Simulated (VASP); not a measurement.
## Geometry relaxation, with input and output: Ge (part 3 of 3)

The same run, continued: Ge (2 atoms in the cell); Kohn-Sham DFT of a periodic cell, PBEsol, VASP PAW PBE potentials, minimal, no spin polarisation (VASP 6.6.1); cutoff 520 eV, 12×12×12 k-mesh, Gaussian smearing of 0.02 eV. The structure derives from a Materials Project entry.

Geometry of the input (Å; fractional positions):
```
-2.5745  2.5745  1.3974
2.5745  -2.5745  1.3974
2.5745  2.5745  -1.3974
Ge 0.2500  0.7500  0.5000
Ge 0.5000  0.5000  0.0000
```

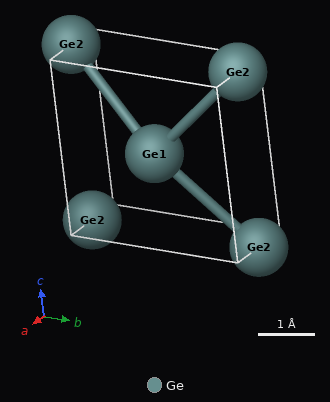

**Figure 1.** The geometry at step 12 of the log (ball-and-stick view of the reduced cell, seen slightly off an axis; atoms are numbered from 1 in the order of the input).

Trajectory as extended XYZ, continued
```
2
Lattice="-2.4937 2.4937 1.3513 2.4937 -2.4937 1.3513 2.4937 2.4937 -1.3513" Properties=species:S:1:pos:R:3:forces:R:3 step=11 energy=-9.39839
Ge    2.4937    0.0000    0.6757    0.0000   0.0000   0.0000
Ge    0.0000    0.0000    1.3513    0.0000   0.0000   0.0000
2
Lattice="-2.4932 2.4932 1.3515 2.4932 -2.4932 1.3515 2.4932 2.4932 -1.3515" Properties=species:S:1:pos:R:3:forces:R:3 step=12 energy=-9.39783
Ge    2.4932    0.0000    0.6757    0.0000   0.0000   0.0000
Ge    0.0000    0.0000    1.3515    0.0000   0.0000   0.0000
```

Key numbers

- outcome: converged
- space group (tolerance 0.01 Å): I4₁/amd (141)
- electrons treated: 8
- free energy: −9.3978 eV
- gap on the k-point mesh: none (metallic)
- pressure: 9.81 GPa
- final volume: 33.60 Å³
- largest force (length of the vector) at the end: under 0.001 eV/Å
- final cell: a = 3.776 Å, b = 3.776 Å, c = 3.776 Å, α = 97.36°, β = 97.36°, γ = 138.06°
- hardware: 1 thread of Intel Xeon (Sapphire Rapids), 64 GiB of memory available, shared host
- wall time: 2.7 min
- peak memory: 0.22 GiB

Notes

The cell was relaxed to the target pressure of the input; what is minimised is then the enthalpy E + pV. The volume changed by more than 5 % on the plane waves of the start, so the result carries a basis error; a second relaxation from the end is advised.
